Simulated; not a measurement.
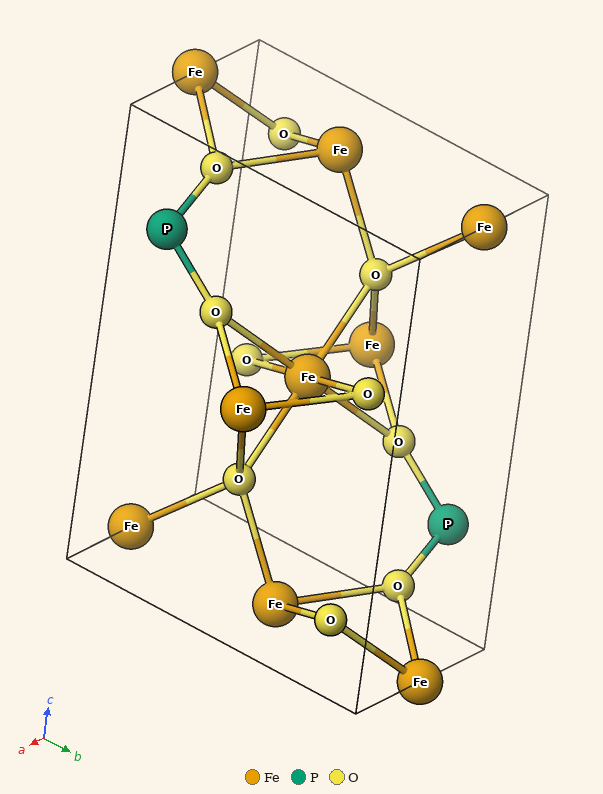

Drawn in the ball-and-stick manner and seen slightly off an axis. The outline marks the cell (the run's own, in a reduced setting).

```cif
data_structure
_symmetry_space_group_name_H-M 'P 1'
_symmetry_Int_Tables_number 1
_cell_length_a 5.4042
_cell_length_b 5.4042
_cell_length_c 7.3744
_cell_angle_alpha 111.495
_cell_angle_beta 111.495
_cell_angle_gamma 90.000
_cell_volume 184.20
loop_
_atom_site_label
_atom_site_type_symbol
_atom_site_fract_x
_atom_site_fract_y
_atom_site_fract_z
_atom_site_occupancy
Fe1 Fe 0.50000 0.50000 0.00000 1
Fe2 Fe 0.00000 0.50000 0.50000 1
Fe3 Fe 0.50000 0.00000 0.00000 1
Fe4 Fe 0.50000 0.50000 0.50000 1
P1 P 0.12500 0.87500 0.25000 1
P2 P 0.87500 0.12500 0.75000 1
O1 O 0.80800 0.29470 0.61600 1
O2 O 0.82130 0.80800 0.11600 1
O3 O 0.80800 0.82130 0.61600 1
O4 O 0.29470 0.80800 0.11600 1
O5 O 0.19200 0.70530 0.38400 1
O6 O 0.70530 0.19200 0.88400 1
O7 O 0.19200 0.17870 0.38400 1
O8 O 0.17870 0.19200 0.88400 1
O9 O 0.37500 0.62500 0.75000 1
O10 O 0.62500 0.37500 0.25000 1
```

All computed values are from DFT, PAW plane waves, PBE+U. Settings: plane-wave cutoff 420 eV, k-points about 0.33 Å⁻¹ apart, Gaussian smearing of 0.023 eV, U = 5.27 eV and J = 0.81 eV on Fe d, collinear spins.

Describe the magnetic solution.

Answer. In the lowest state found: antiferromagnetic (within this cell). Site moments: 2 Fe +3.5 to +3.9 μB and 2 Fe −3.5 to −3.9 μB. The net spin moment of the whole cell is 0.0 μB.

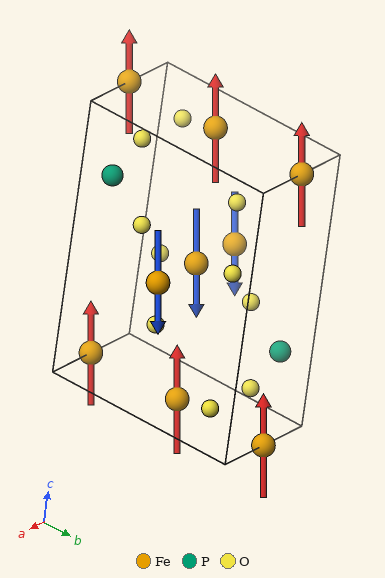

Arrows are the site magnetic moments above 0.25 μB (those induced on non-metal atoms are left out); longer means larger, and red and blue are up and down (without spin-orbit coupling the axis itself is arbitrary).

What is drawn is a measured structure from the Crystallography Open Database, scaled to 102.6 % of the listed volume; it hasn't been relaxed. The program was used for an electronic-structure calculation on it.

Run time: the run behind this (16 atoms in its input) needed 97 s (wall time) on 2 threads (processor not recorded). The program was a development build.
